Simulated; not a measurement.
**A series of single points on ZrS2**

System: ZrS2 (C2/c, 6 atoms in the cell).
Method: DFT PBE+D3(BJ), scalar-relativistic, plane waves, PAW, no spin polarisation.

The 6 runs differ only in the geometry, by a shift of atoms along one path in a fixed cell. The shift s is measured from run 4: Zr1 moves along the Cartesian direction (−1.00, 0.00, 0.00), and Zr2, S3, S4, S5 and S6 with it in fixed proportion. The structure derives from an entry of the Crystallography Open Database.

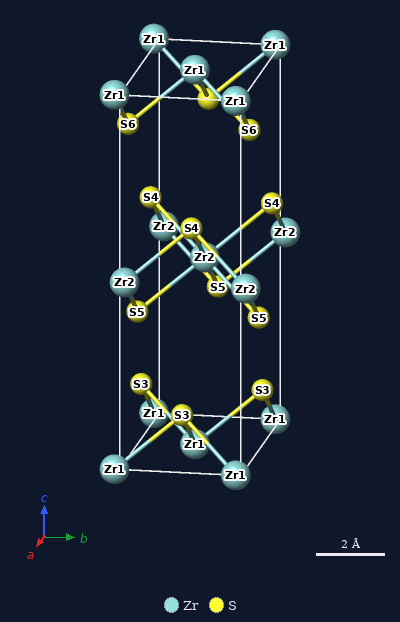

Figure 1. The structure of run 4 (ball-and-stick view of the cell 2 times as large as that of the calculation, set on its symmetry axes, seen slightly off an axis; atoms are numbered from 1 in the order of the input).

### Input of run 4
```yaml
crystal:
  lattice:
    - [3.6350197006, 0.0, 0.0]
    - [-1.8175098503, 3.148019404, 0.0]
    - [0.0, 0.0, 11.4454908644]
  atoms:
    - { symbol: Zr, position: [0.0412652509, 0.0, 0.0] }
    - { symbol: Zr, position: [-0.0412652509, 0.0, 0.5] }
    - { symbol: S, position: [0.3719653282, 0.6666666667, 0.1276226942] }
    - { symbol: S, position: [0.2947013385, 0.6666666667, 0.6276226942] }
    - { symbol: S, position: [0.6280346718, 0.3333333333, 0.3723773058] }
    - { symbol: S, position: [0.7052986615, 0.3333333333, 0.8723773058] }
basis:
  ecutwfc: 420
kpoints:
  mp_grid: { grid: [12, 12, 4] }
hamiltonian:
  xc: pbe
  dispersion: d3bj
scf:
  occupations: { method: gaussian, width: 0.05 }
output:
  forces: true
  stress: true
  eigenvalues: true
```

Command:
```bash
dft run input.yaml --threads 2 --pin off --max-ram 5120MiB --backend cpu --events-out ev --progress --plain --runs-dir out
```

Run 5 differs from it as follows:
```diff
-    - { symbol: Zr, position: [0.0412652509, 0.0, 0.0] }
-    - { symbol: Zr, position: [-0.0412652509, 0.0, 0.5] }
-    - { symbol: S, position: [0.3719653282, 0.6666666667, 0.1276226942] }
-    - { symbol: S, position: [0.2947013385, 0.6666666667, 0.6276226942] }
-    - { symbol: S, position: [0.6280346718, 0.3333333333, 0.3723773058] }
-    - { symbol: S, position: [0.7052986615, 0.3333333333, 0.8723773058] }
+    - { symbol: Zr, position: [0.0275101673, 0.0, 0.0] }
+    - { symbol: Zr, position: [-0.0275101673, 0.0, 0.5] }
+    - { symbol: S, position: [0.3590879966, 0.6666666667, 0.1276226942] }
+    - { symbol: S, position: [0.3075786701, 0.6666666667, 0.6276226942] }
+    - { symbol: S, position: [0.6409120034, 0.3333333333, 0.3723773058] }
+    - { symbol: S, position: [0.6924213299, 0.3333333333, 0.8723773058] }
```

### Results, with one run withheld

```csv
run,shift s of Zr1 (Å),"free energy per atom, from the lowest run given (meV)",pressure (GPa),gap on the mesh (eV),force along the path (eV/Å)
1,−0.2000,8.60,0.19,0.53,0.333
2,−0.1500,5.95,0.14,0.57,0.301
3,−0.1000,3.60,0.09,0.60,0.262
4,0.0000,0.00,0.01,0.64,0.167
5,0.0500,?,?,?,?
6,0.3500,1.60,0.05,0.62,−0.217
```

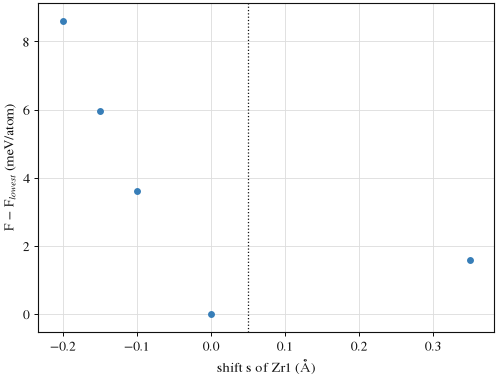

Figure 2. Free energy per atom of the runs given; the dotted line marks run 5.

Estimate the energy of run 5 from the others.

A cubic polynomial in the coordinate, fitted to the 5 runs given, misses them by at most 0.01 meV per atom. With x = s + 0.0200, it reads F = 0.59801 − 31.542 x + 78.601 x² + 37.75 x³ (meV per atom). At run 5 it gives −1.21 meV per atom, and the run itself gives −1.17. The slope of the fit gives a force −dF/ds of 0.120 eV/Å along the path (summed over the atoms that move), and the printed forces give 0.113 eV/Å. The fit has its minimum at s = 0.1579 Å. The gap on the mesh lies between 0.53 eV (run 1) and 0.65 eV (run 5); run 5 has 0.65 eV. These are gaps of this functional on this mesh, which can miss the band edges; they aren't the measured gap.

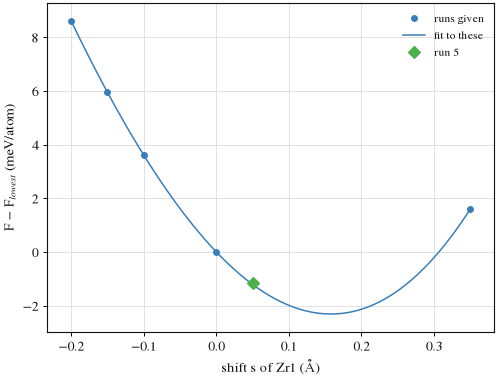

Figure 3. The fit and the withheld run.

### Output, shortened to warnings, some set-up lines, iterations and results (run 5)
```
Basis set: ecut = 420 eV, 2499 PW (Γ), exchange–correlation on 50×50×160 points (8 copies of the dense FFT grid, shifted against one another)
Symmetry: 4 space group operations
k-points: 164 of 576
Initial density: superposition of atomic densities (neutral atoms: chi_scale 0, normalization atom), corrected by the library's trained network
[...]
SCF iter   1: F=—  HF=-11987.334183 eV  |F-HF|=—  |Δ(HF+E_count)|=         —  Δρ=1.38e-3  dr2=3.17e-3  ethr=1.77e-3  ⟨swp⟩=6.0  Hψ=21800  notcnv=0
SCF iter   2: F=—  HF=-11987.332362 eV  |F-HF|=—  |Δ(HF+E_count)|=   1.82e-3  Δρ=7.30e-4  dr2=7.61e-4  ethr=6.60e-6  ⟨swp⟩=2.2  Hψ=9933  notcnv=0  defer=2
SCF iter   3: F=—  HF=-11987.332690 eV  |F-HF|=—  |Δ(HF+E_count)|=   3.28e-4  Δρ=1.39e-4  dr2=2.19e-5  ethr=1.59e-6  ⟨swp⟩=2.0  Hψ=6674  notcnv=0  defer=1
SCF iter   4: F=—  HF=-11987.332736 eV  |F-HF|=—  |Δ(HF+E_count)|=   4.57e-5  Δρ=4.17e-5  dr2=3.39e-6  ethr=4.56e-8  ⟨swp⟩=2.0  Hψ=7123  notcnv=0  defer=1
SCF iter   5: F=—  HF=-11987.332738 eV  |F-HF|=—  |Δ(HF+E_count)|=   2.03e-6  Δρ=1.18e-5  dr2=3.28e-7  ethr=7.06e-9  ⟨swp⟩=2.0  Hψ=6569  notcnv=0  defer=1
SCF iter   6: F=-11987.332738 eV  HF=-11987.332738 eV  |F-HF|=3.98e-8  |Δ(HF+E_count)|=   2.43e-7  Δρ=5.70e-6  dr2=8.83e-8  ethr=2.08e-10  ⟨swp⟩=6.8  Hψ=19114  notcnv=0
SCF 1 converged in 6 iterations: F = -11987.332738 eV  dr2 = 8.83e-8
SCF converged after 6 iterations
Free energy (F): -11987.332738 eV
Harris-Foulkes:  -11987.332738 eV  (|F-HF|=3.98e-8)
Internal energy: -11987.332738 eV  (E = F + TS)
E sigma→0 (E₀):  -11987.332738 eV
Fermi energy:    8.118051 eV
--- Per-component energies (eV) ---
  E_band       = -304.971763
  E_kinetic    = 1095.352096
  E_local      = -2449.630340  (includes V_loc(G=0)·N_el)
  E_nonlocal   = 269.427712
  E_hartree    = 846.718613
  E_xc         = -714.537665
  E_vxc        = -735.047358  (∫ρ·V_xc dr)
  E_paw        = -8307.767122  (= ΣΔE_a)
  E_vpaw       = -178.519386  (= ΣTr[D̂ρ^β])
  E_aug_tail   = 0.000053  (compensation charges beyond the density's cutoff)
  E_ewald      = -2724.716992
  E_disp       = -2.179094  (pairwise vdW)
  E_smearing   = -0.000000  (= −TS)
  E_closure    = 0.000000  (closes the sum)
  Σ components = -11987.332738   (vs F -11987.332738, Δ=0.00e0)
--- Forces (eV/Å), atoms counted from 1 ---
  atom   1  Zr    -0.03537050     0.00000000     0.00000000
  atom   2  Zr     0.03537050     0.00000000     0.00000000
  atom   3  S     -0.01139692     0.00185021    -0.00912038
  atom   4  S      0.01139692     0.00185021    -0.00912038
  atom   5  S      0.01139692    -0.00185021     0.00912038
  atom   6  S     -0.01139692    -0.00185021     0.00912038
  max |Σ_I F_I| component: 0.00e0 eV/Å
--- Stress (GPa, compression-positive) ---
       -0.033593       0.000000       0.000000
        0.000000      -0.027216      -0.029574
        0.000000      -0.029574       0.020506
  P = ⅓ Tr σ = -0.0134 GPa (-0.134 kbar)
```

Time and hardware: 6 timed runs behind this (PBE+D3(BJ) single point; inputs of 6 atoms) took 15 to 17 s of wall time each (median 16 s), on 2 threads of AMD EPYC 7R43 (Zen 3). The hosts were shared, so the times are rough. The program was a development build.
